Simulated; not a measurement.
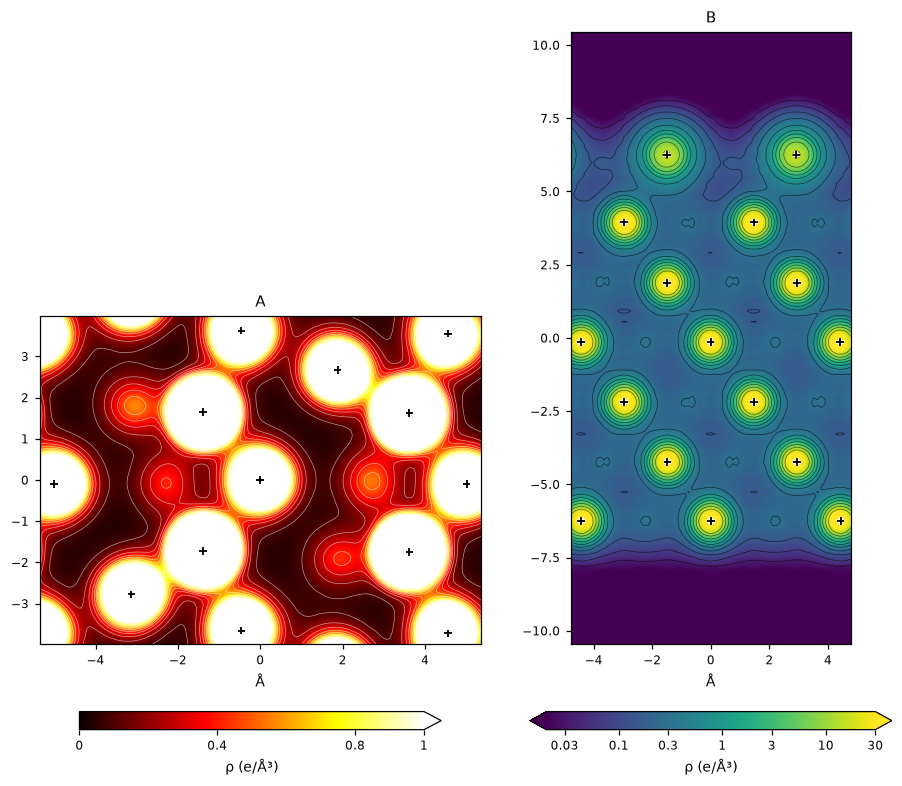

The valence electron density of 2 systems, each on a plane through atoms (crosses mark nuclei in the plane).

Method: DFT r2SCAN, scalar-relativistic, plane waves, PAW.

System 1: HfO$_{2}$, the (101) plane of the conventional cell. Space group Pbca.

System 2: Cu$_{19}$Te (slab), the (100) plane of the calculation cell, a cut from vacuum to vacuum. Computed without spin polarisation.

```
CELL_PARAMETERS angstrom
7.66857 0.00000 0.00000
0.00000 4.42745 0.00000
0.00000 0.00000 28.43561
ATOMIC_POSITIONS crystal
Cu 0.00059 0.00076 0.32125
Cu 0.16608 0.50076 0.32125
Cu 0.33329 0.00237 0.32129
Cu 0.50070 0.50052 0.32131
Cu 0.66597 0.00052 0.32131
Cu 0.83338 0.50237 0.32129
Cu 0.16671 0.16790 0.39247
Cu 0.33335 0.66756 0.39229
Cu 0.49993 0.16745 0.39256
Cu 0.66673 0.66745 0.39256
Cu 0.83332 0.16756 0.39229
Cu 0.99995 0.66790 0.39247
Cu 0.33334 0.33437 0.46429
Cu 0.49964 0.83272 0.46432
Cu 0.66703 0.33272 0.46432
Cu 0.83332 0.83437 0.46429
Cu 0.99955 0.33379 0.46417
Cu 0.16712 0.83379 0.46417
Cu 0.00023 0.00126 0.53613
Cu 0.16644 0.50126 0.53613
Cu 0.33379 0.00073 0.53629
Cu 0.50046 0.49897 0.53641
Cu 0.66620 0.99897 0.53641
Cu 0.83288 0.50073 0.53629
Cu 0.16763 0.16811 0.60836
Cu 0.33408 0.66636 0.60757
Cu 0.50074 0.16520 0.60930
Cu 0.66593 0.66520 0.60930
Cu 0.83259 0.16636 0.60757
Cu 0.99904 0.66811 0.60836
Cu 0.33542 0.33465 0.68021
Cu 0.49964 0.83136 0.68096
Cu 0.66702 0.33136 0.68096
Cu 0.83125 0.83465 0.68021
Cu 0.99863 0.33451 0.67877
Cu 0.16804 0.83451 0.67877
Cu 0.00201 0.66270 0.75207
Cu 0.16466 0.16270 0.75207
Te 0.81785 0.16204 0.76169
Te 0.34881 0.66204 0.76169
```

Match each panel to its system.

Panel A is system 1, HfO$_{2}$: the plane holds Hf and O. Hf–O (2.04 Å): the density is about 0.86 e/Å³ at the midpoint. Panel B is system 2, Cu$_{19}$Te: the plane holds Cu and Te. Cu–Te (2.73 Å): ρ is about 0.32 e/Å³ halfway.

Wall-clock times: r2SCAN cell relaxation (24 atoms), 2.6 min on 6 threads; r2SCAN relaxation (40 atoms), 29 min on 8 threads. They ran on Intel Xeon Platinum 8375C (Ice Lake). Launch command of the longer: `dft run input.yaml --threads 8 --pin off --max-ram 20480MiB --backend cpu --events-out ev --progress --plain --runs-dir out`. Each time covers all that its run computed. The hosts were shared with other jobs. The program was a development build.
